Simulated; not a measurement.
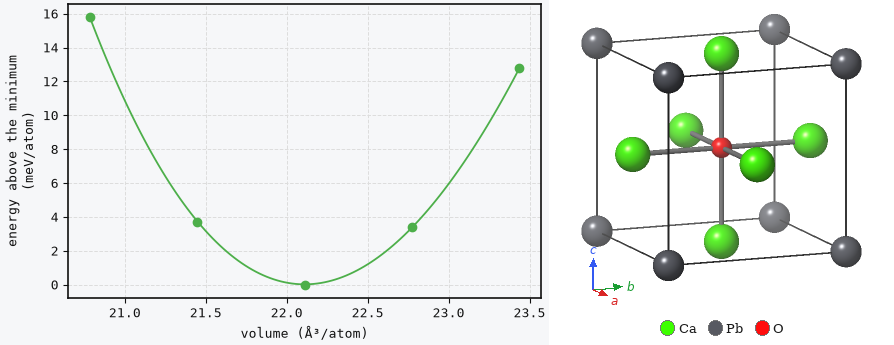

The plot gives the computed energy above the minimum against volume for Ca₃PbO, space group Pm-3m (No. 221). The conventional cell is drawn beside the plot.

Starting cell:
```cif
data_structure
_symmetry_space_group_name_H-M 'P 1'
_symmetry_Int_Tables_number 1
_cell_length_a 4.7994
_cell_length_b 4.7994
_cell_length_c 4.7994
_cell_angle_alpha 90.000
_cell_angle_beta 90.000
_cell_angle_gamma 90.000
_cell_volume 110.55
loop_
_atom_site_label
_atom_site_type_symbol
_atom_site_fract_x
_atom_site_fract_y
_atom_site_fract_z
_atom_site_occupancy
Ca1 Ca 0.00000 0.50000 0.50000 1
Ca2 Ca 0.50000 0.00000 0.50000 1
Ca3 Ca 0.50000 0.50000 0.00000 1
Pb1 Pb 0.00000 0.00000 0.00000 1
O1 O 0.50000 0.50000 0.50000 1
```

Method: third-order Birch-Murnaghan fit to density functional energies at scaled volumes of the given relaxed cell, shape and atoms relaxed at each volume (as far as symmetry leaves them free); energies count from the fitted minimum; plane waves with PAW datasets, Γ-centred k mesh. Level: PBEsol, no spin polarisation.

wave cutoff 420 eV; k mesh 8×8×8; occupations Gaussian; smearing width 0.1 eV.

From this curve and the settings, what does the calculation give for the pressure at the same points?

The pressure falls from 4.03 GPa at volume 20.784 Å³/atom to −2.92 GPa at 23.437 Å³/atom, and changes sign near 22.11 Å³/atom.

```
volume (Å³/atom)  pressure (GPa)
          20.784            4.03
          21.447            1.85
          22.111            0.00
          22.774           -1.58
          23.437           -2.92
```

Limits of the calculation: the gap is small or closes, and spin-orbit coupling could change it.

Wall times with 5 atoms in the input, where recorded: PBEsol single point (4 runs), 5.2 to 6.7 s each; PBEsol cell relaxation, 38 s. They ran on one thread of Arm Neoverse V2. Launch command: `dft run input.yaml --threads 1 --pin off --max-ram 2560MiB --backend cpu --events-out ev --progress --plain --runs-dir out`. The times give a sense of scale, and aren't a controlled comparison. The hosts were shared with other jobs. The program was a development build.
